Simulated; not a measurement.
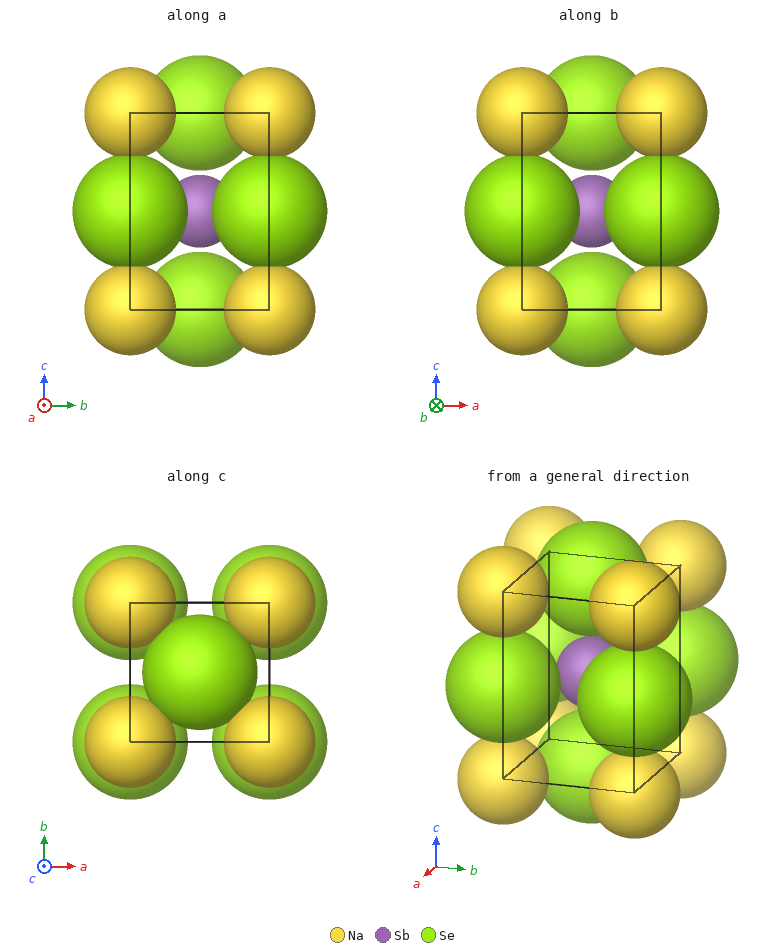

Crystal structure, space-filling style, seen along the a axis, along the b axis, along the c axis and from a general direction. The frame is the conventional unit cell; atoms at its boundary are shown with their periodic copies.

Work out the formula from the picture.

Answer. NaSbSe₂. The cell holds 1 Na, 1 Sb, 2 Se, counting shared atoms by their share.

Lattice type?

Answer. Primitive tetragonal.

State the space group and its number.

Answer. P4/mmm (No. 123), with Na on 1a, Sb on 1d, Se on 1b and Se on 1c.

The starting point was a structure listed in the Materials Project. The cell was then strained or its atoms displaced on purpose. It was run through an electronic-structure code as a DFT input.

At this level of theory the cell isn't at rest (compressed, at 7 GPa), so its distances can differ from those at equilibrium, the more so the softer the solid.

Time and hardware: the PBE single point behind this (4 atoms in its input) took 29 s of wall time on one thread (processor not recorded). Command: `dft run input.yaml --threads 1 --pin off --max-ram 1331MiB --backend cpu --events-out ev --progress --plain --runs-dir out`. The program was a development build.
